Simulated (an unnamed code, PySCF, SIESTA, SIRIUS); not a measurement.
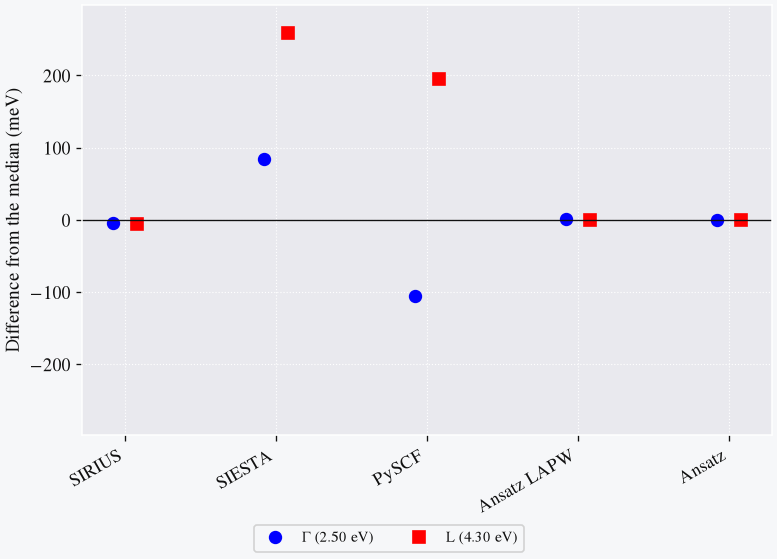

Direct gap at each named k point, for rocksalt MgSe, space group Fm-3m (No. 225), 2 atoms in the primitive cell; cubic a = 5.451 Å. Five runs by four programs used PBEsol (no spin polarisation, no spin-orbit coupling) on the same cell and 8×8×8 k mesh. The plot shows each result less the median of the plane-wave and all-electron runs, which the legend gives. The smallest gap over all k points computed is less than these values: 1.77 eV in the unnamed code, from the valence top at Γ to the conduction bottom at X.

> What spread should one expect between these programs?

The plane-wave and all-electron programs (unnamed code, SIRIUS and unnamed-code LAPW) agree within 6 meV at these points. PySCF departs by up to +195 meV (at L) and SIESTA departs by up to +259 meV (at L).

```
    program          kind  valence electrons  Γ (eV)  L (eV)
     SIRIUS   plane waves                 26   2.495   4.296
     SIESTA   local basis                 26   2.584   4.560
      PySCF   local basis                 16   2.394   4.496
unnamed-code LAPW  all-electron                  –   2.500   4.301
    unnamed   plane waves                 26   2.499   4.301
```

Settings. PseudoDojo 0.4.1 PBEsol standard (scalar relativistic), 1177 eV cutoff, Fermi-Dirac smearing of 0.05 eV (SIRIUS 7.12.0). PseudoDojo 0.4 standard (PBEsol files), Fermi-Dirac smearing of 0.05 eV (SIESTA 5.4.2). DZVP-MOLOPT-SR/GTH-PBE (potentials made for PBE), 8×8×8 k mesh in the self-consistent step, Fermi-Dirac smearing of 0.05 eV (PySCF 2.14.0). all-electron LAPW, Fermi-Dirac smearing of 0.05 eV (unnamed code). Unnamed-code PAW, 420 eV cutoff, Fermi-Dirac smearing of 0.05 eV (unnamed code).

Spin-orbit coupling is left out, which matters for Se. LDA, GGA and most meta-GGA functionals understate gaps. PySCF and SIESTA: the basis of atomic orbitals isn't converged, which shifts gaps and empty levels. The unnamed code: the PAW data sets were made with another functional. PySCF: the potentials were made for another functional.

Wall-clock times with 2 atoms in the input: PBEsol single point in the unnamed code (2 runs), 0.37 to 2.4 s each on 1 to 2 threads. The times give a sense of scale. The hosts were shared, and the unnamed code was a development build.
